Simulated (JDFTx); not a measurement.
# Band-structure run of CrCuO2

- system: CrCuO2 (R-3m, 4 atoms in the cell)
- method: Kohn-Sham DFT of a periodic cell, LDA, PseudoDojo-SR-LDA-0.4.1-standard, spin-polarised (JDFTx 1.7.0 (patched build))

The structure derives from an entry of the Crystallography Open Database.

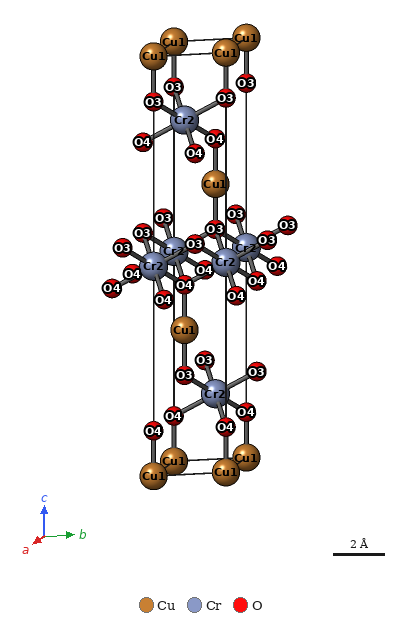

Figure 1. The input geometry (ball-and-stick view of the cell 3 times as large as that of the calculation, set on its symmetry axes, seen slightly off an axis; bonded neighbours outside the cell are drawn too; atoms are numbered from 1 in the order of the input). An atom can appear more than once, as a periodic image. Near neighbours in the periodic cell (some may lie outside the picture): Cu has 2 O at 1.85 Å; Cr has 6 O at 1.99 Å; O has 3 Cr at 1.99 Å and 1 Cu at 1.85 Å.

### Input
```
lattice \
    2.8094558295    -2.8094558295     0.0000000000 \
    1.6220400794     1.6220400794    -3.2440801588 \
   10.7714389104    10.7714389104    10.7714389104
coords-type Cartesian
ion Cu     0.0000000000     0.0000000000     0.0000000000 1
ion Cr     0.0000000000     0.0000000000    16.1571583656 1
ion O      0.0000000000     0.0000000000    28.8269556695 1
ion O      0.0000000000     0.0000000000     3.4873610616 1

ion-species pseudo/Cu.upf
ion-species pseudo/Cr.upf
ion-species pseudo/O.upf
elec-cutoff 47 376
elec-ex-corr lda-PW
elec-smearing Fermi 0.0018374661
elec-n-bands 32
spintype z-spin
initial-magnetic-moments Cu 0.6 Cr 3
elec-initial-magnetization 2.99999 yes
electronic-minimize nIterations 30 energyDiffThreshold 1e-06
davidson-band-ratio 1.3
forces-output-coords Cartesian
include path.kpoints
symmetries none
fix-electron-density run.$VAR

dump-name bands.$VAR
dump End Ecomponents EigStats BandEigs Kpoints Forces
```

### File path.kpoints
```
kpoint +0.0000000000 +0.0000000000 +0.0000000000 0.020000000000
kpoint +0.0714285714 +0.0000000000 +0.0000000000 0.020000000000
kpoint +0.1428571429 +0.0000000000 +0.0000000000 0.020000000000
kpoint +0.2142857143 +0.0000000000 +0.0000000000 0.020000000000
kpoint +0.2857142857 +0.0000000000 +0.0000000000 0.020000000000
kpoint +0.3571428571 +0.0000000000 +0.0000000000 0.020000000000
kpoint +0.4285714286 +0.0000000000 +0.0000000000 0.020000000000
kpoint +0.5000000000 +0.0000000000 +0.0000000000 0.020000000000
kpoint +0.5000000000 +0.0454460807 -0.0454460807 0.020000000000
kpoint +0.5000000000 +0.0908921613 -0.0908921613 0.020000000000
kpoint +0.5000000000 +0.1363382420 -0.1363382420 0.020000000000
kpoint +0.5000000000 +0.1817843226 -0.1817843226 0.020000000000
kpoint +0.8182156774 +0.5000000000 +0.1817843226 0.020000000000
kpoint +0.7784387177 +0.5000000000 +0.2215612823 0.020000000000
kpoint +0.7386617580 +0.5000000000 +0.2613382420 0.020000000000
kpoint +0.6988847984 +0.5000000000 +0.3011152016 0.020000000000
kpoint +0.6591078387 +0.5000000000 +0.3408921613 0.020000000000
kpoint +0.6193308790 +0.5000000000 +0.3806691210 0.020000000000
kpoint +0.5795539193 +0.5000000000 +0.4204460807 0.020000000000
kpoint +0.5397769597 +0.5000000000 +0.4602230403 0.020000000000
kpoint +0.5000000000 +0.5000000000 +0.5000000000 0.020000000000
kpoint +0.3333333333 +0.3333333333 +0.3333333333 0.020000000000
kpoint +0.1666666667 +0.1666666667 +0.1666666667 0.020000000000
kpoint +0.0000000000 +0.0000000000 +0.0000000000 0.020000000000
kpoint +0.0378769068 +0.0000000000 -0.0378769068 0.020000000000
kpoint +0.0757538136 +0.0000000000 -0.0757538136 0.020000000000
kpoint +0.1136307204 +0.0000000000 -0.1136307204 0.020000000000
kpoint +0.1515076273 +0.0000000000 -0.1515076273 0.020000000000
kpoint +0.1893845341 +0.0000000000 -0.1893845341 0.020000000000
kpoint +0.2272614409 +0.0000000000 -0.2272614409 0.020000000000
kpoint +0.2651383477 +0.0000000000 -0.2651383477 0.020000000000
kpoint +0.3030152545 +0.0000000000 -0.3030152545 0.020000000000
kpoint +0.3408921613 +0.0000000000 -0.3408921613 0.020000000000
kpoint +0.6591078387 +0.3408921613 +0.0000000000 0.020000000000
kpoint +0.6193308790 +0.3806691210 +0.0000000000 0.020000000000
kpoint +0.5795539193 +0.4204460807 +0.0000000000 0.020000000000
kpoint +0.5397769597 +0.4602230403 +0.0000000000 0.020000000000
kpoint +0.5000000000 +0.5000000000 +0.0000000000 0.020000000000
kpoint +0.6591078387 +0.6591078387 +0.1817843226 0.020000000000
kpoint +0.6392193588 +0.6392193588 +0.2215612823 0.020000000000
kpoint +0.6193308790 +0.6193308790 +0.2613382420 0.020000000000
kpoint +0.5994423992 +0.5994423992 +0.3011152016 0.020000000000
kpoint +0.5795539193 +0.5795539193 +0.3408921613 0.020000000000
kpoint +0.5596654395 +0.5596654395 +0.3806691210 0.020000000000
kpoint +0.5397769597 +0.5397769597 +0.4204460807 0.020000000000
kpoint +0.5198884798 +0.5198884798 +0.4602230403 0.020000000000
kpoint +0.5000000000 +0.5000000000 +0.5000000000 0.020000000000
kpoint +0.5000000000 +0.0000000000 +0.0000000000 0.020000000000
kpoint +0.6591078387 +0.1704460807 +0.1704460807 0.020000000000
kpoint +0.8182156774 +0.3408921613 +0.3408921613 0.020000000000
```

Run on 2 threads of Intel Xeon @ 2.90GHz (Ice Lake), 192 GiB of memory available, shared host.

Launch command:
```bash
jdftx -c 2 -i bands.in -o bands.out
```

### The program's output
```
*************** JDFTx 1.7.0 (patched build) ***************

Input parsed successfully to the following command list (including defaults):
[... the input with its defaults ...]

---------- Initializing the Grid ----------
R =
[      2.80946     -2.80946            0  ]
[      1.62204      1.62204     -3.24408  ]
[      10.7714      10.7714      10.7714  ]
unit cell volume = 294.516
G =
[    1.11822   0.645605    0.19444  ]
[   -1.11822   0.645605    0.19444  ]
[ -3.40412e-17   -1.29121    0.19444  ]
Minimum fftbox size, Smin = [  100  100  100  ]
Chosen fftbox size, S = [  100  100  100  ]

---------- Initializing tighter grid for wavefunction operations ----------
R =
[      2.80946     -2.80946            0  ]
[      1.62204      1.62204     -3.24408  ]
[      10.7714      10.7714      10.7714  ]
unit cell volume = 294.516
G =
[    1.11822   0.645605    0.19444  ]
[   -1.11822   0.645605    0.19444  ]
[ -3.40412e-17   -1.29121    0.19444  ]
Minimum fftbox size, Smin = [  72  72  72  ]
Chosen fftbox size, S = [  72  72  72  ]

---------- Exchange Correlation functional ----------
Initalized Slater LDA exchange.
Initalized Perdew-Wang LDA correlation.

---------- Setting up pseudopotentials ----------
Width of ionic core gaussian charges (only for fluid interactions / plotting) set to 0

Reading pseudopotential file 'pseudo/Cu.upf':
  'Cu' pseudopotential, 'SLA  PW   NOGX NOGC' functional
  Generated using ONCVPSP code by D. R. Hamann
  19 valence electrons, 4 orbitals, 6 projectors, 1001 radial grid points, with lMax = 2
    3S    l: 0   occupation:  2.0   eigenvalue: -4.194949
    3P    l: 1   occupation:  6.0   eigenvalue: -2.647131
    3D    l: 2   occupation: 10.0   eigenvalue: -0.195667
    4S    l: 0   occupation:  1.0   eigenvalue: -0.178540
  Core radius for overlap checks: 1.70 bohrs.

Reading pseudopotential file 'pseudo/Cr.upf':
  'Cr' pseudopotential, 'SLA  PW   NOGX NOGC' functional
  Generated using ONCVPSP code by D. R. Hamann
  14 valence electrons, 4 orbitals, 6 projectors, 1001 radial grid points, with lMax = 2
    3S    l: 0   occupation:  2.0   eigenvalue: -2.703280
    3P    l: 1   occupation:  6.0   eigenvalue: -1.666534
    3D    l: 2   occupation:  5.0   eigenvalue: -0.114984
    4S    l: 0   occupation:  1.0   eigenvalue: -0.154032
  Core radius for overlap checks: 1.64 bohrs.

Reading pseudopotential file 'pseudo/O.upf':
  'O' pseudopotential, 'SLA  PW   NOGX NOGC' functional
  Generated using ONCVPSP code by D. R. Hamann
  6 valence electrons, 2 orbitals, 5 projectors, 926 radial grid points, with lMax = 2
    2S    l: 0   occupation:  2.0   eigenvalue: -0.872925
    2P    l: 1   occupation:  4.0   eigenvalue: -0.338004
  Core radius for overlap checks: 1.39 bohrs.

Initialized 3 species with 4 total atoms.

Folded 50 k-points by 1x1x1 to 50 k-points.

---------- Setting up k-points, bands, fillings ----------
No reducable k-points.
Computing the number of bands and number of electrons
Calculating initial fillings.
nElectrons:  45.000000   nBands: 32   nStates: 100

----- Setting up reduced wavefunction bases (one per k-point) -----
average nbasis = 4530.040 , ideal nbasis = 4532.622

---------- Setting up ewald sum ----------
Optimum gaussian width for ewald sums = 2.329632 bohr.
Real space sum over 2197 unit cells with max indices [  6  6  6  ]
Reciprocal space sum over 6859 terms with max indices [  9  9  9  ]

---------- Allocating electronic variables ----------
Reading n_up from file 'run.n_up' ... done
Reading n_dn from file 'run.n_dn' ... done
Initializing wave functions:  linear combination of atomic orbitals
Note: number of bands (32) exceeds available atomic orbitals (28)

----------- Band structure minimization -------------
Minimization will be done independently for each quantum number.

---- Minimization of quantum number:     0  [ +0.0000000 +0.0000000 +0.0000000 ]  0.020000000  spin +1 ----
BandDavidson: Iter:   0  Eband: -0.106892873313056
BandDavidson: Iter:   1  Eband: -0.115914503488196  dEband: -9.021630e-03
BandDavidson: Iter:   2  Eband: -0.118234791234496  dEband: -2.320288e-03
BandDavidson: Iter:   3  Eband: -0.119016185634977  dEband: -7.813944e-04
[... 1262 lines of inner loops ...]
BandDavidson: Iter:   6  Eband: -0.105813796495130  dEband: -4.427017e-06
BandDavidson: Iter:   7  Eband: -0.105814625472180  dEband: -8.289771e-07
BandDavidson: Converged (dEband<1.000000e-06)
	FillingsUpdate:  mu: +0.450630842  nElectrons: 45.000000  magneticMoment: [ Abs: 3.07957  Tot: +2.99999 ]

Dumping 'bands.eigStats' ...
	eMin: -3.658123 at state 22 ( [ +0.166667 +0.166667 +0.166667 ] spin 1 )
	HOMO: +0.434147 at state 11 ( [ +0.500000 +0.181784 -0.181784 ] spin 1 )
	mu  : +0.450631
	LUMO: +0.465514 at state 57 ( [ +0.500000 +0.000000 +0.000000 ] spin -1 )
	eMax: +1.068544 at state 50 ( [ +0.000000 +0.000000 +0.000000 ] spin -1 )
	HOMO-LUMO gap: +0.031367
	Optical gap  : +0.047710 at state 41 ( [ -0.400558 -0.400558 +0.301115 ] spin 1 )
Done!
```

### Summary

| quantity | value |
| --- | --- |
| outcome | converged |
| space group (tolerance 0.01 Å) | R-3m (166) |
| electrons treated | 45 |
| gap on the band path | 0.85 eV |
| wall time | 5.7 min (CPU time 9.6 min) |
| peak memory | 0.41 GiB |

### Notes

Points of doubt noted for this run: coarse mesh. The k-point mesh is coarse for a cell of this size, so the results may not be converged.
